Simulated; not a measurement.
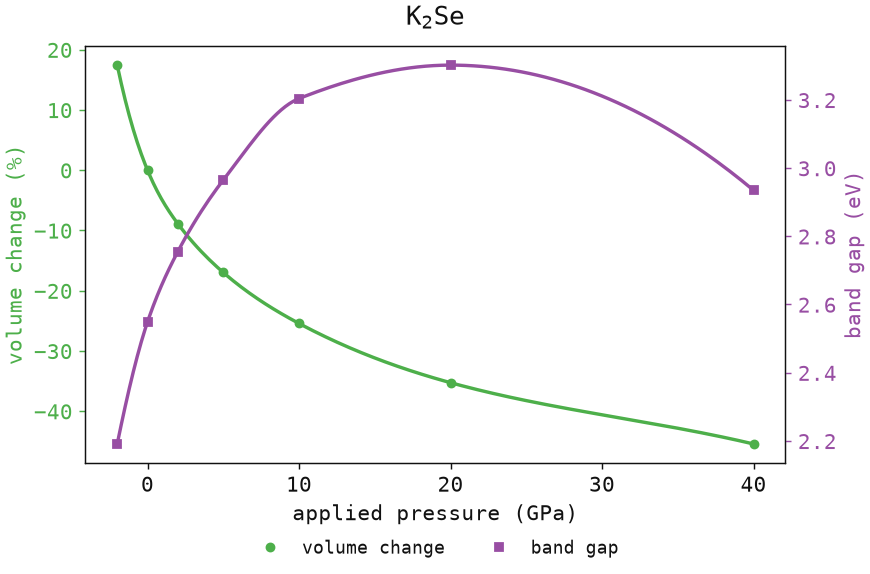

How it was computed, with an electronic-structure code: volume, enthalpy and cell of a crystal along a series of hydrostatic pressures at zero temperature, keeping its symmetry; changes are against the given cell; the k mesh follows the cell and the gap; plane waves with PAW datasets, Γ-centred k mesh. Level: r2SCAN, no spin polarisation.

wave cutoff 500 eV; occupations Gaussian; k mesh at zero pressure 6×6×6; smearing width at zero pressure 0.02 eV.

Cell as given: a = 5.428 Å, b = 5.428 Å, c = 5.428 Å, α = 60.00°, β = 60.00°, γ = 60.00°; 3 atoms.

Figure. Volume change and band gap against applied pressure for K₂Se, space group Fm-3m (No. 225).

The volume change falls from 17.44 % at applied pressure −2 GPa to −45.44 % at 40 GPa. The band gap stays open and runs from 2.191 eV at applied pressure −2 GPa to 2.935 eV at 40 GPa, with its largest value, 3.302 eV, at 20 GPa.

One of the inputs:
```
crystal:
  lattice:
    - [0.0, 3.6229497539, 3.6229497539]
    - [3.6229497539, 0.0, 3.6229497539]
    - [3.6229497539, 3.6229497539, 0.0]
  atoms:
    - { symbol: K, position: [0.25, 0.25, 0.25] }
    - { symbol: K, position: [0.75, 0.75, 0.75] }
    - { symbol: Se, position: [0.0, 0.0, 0.0] }
basis:
  ecutwfc: 500
kpoints:
  mp_grid: { grid: [6, 6, 6] }
hamiltonian:
  xc: r2scan
scf:
  occupations: { method: gaussian, width: 0.02 }
output:
  forces: true
  stress: true
  eigenvalues: true
relax:
  adjacent_minimum: "off"
  f_tol: 0.008
  max_steps: 50
  cell: { stress_tol: 0.08, p_target: 5.0 }
```

Cost: 7 timed runs behind this (inputs of 3 atoms) needed 10 to 25 s of wall time each (median 13 s), on one thread of Intel Xeon Platinum 8488C (Sapphire Rapids), where recorded. Among them: r2SCAN cell relaxation, 10 s. Some hosts were shared with other jobs. The program was a development build.
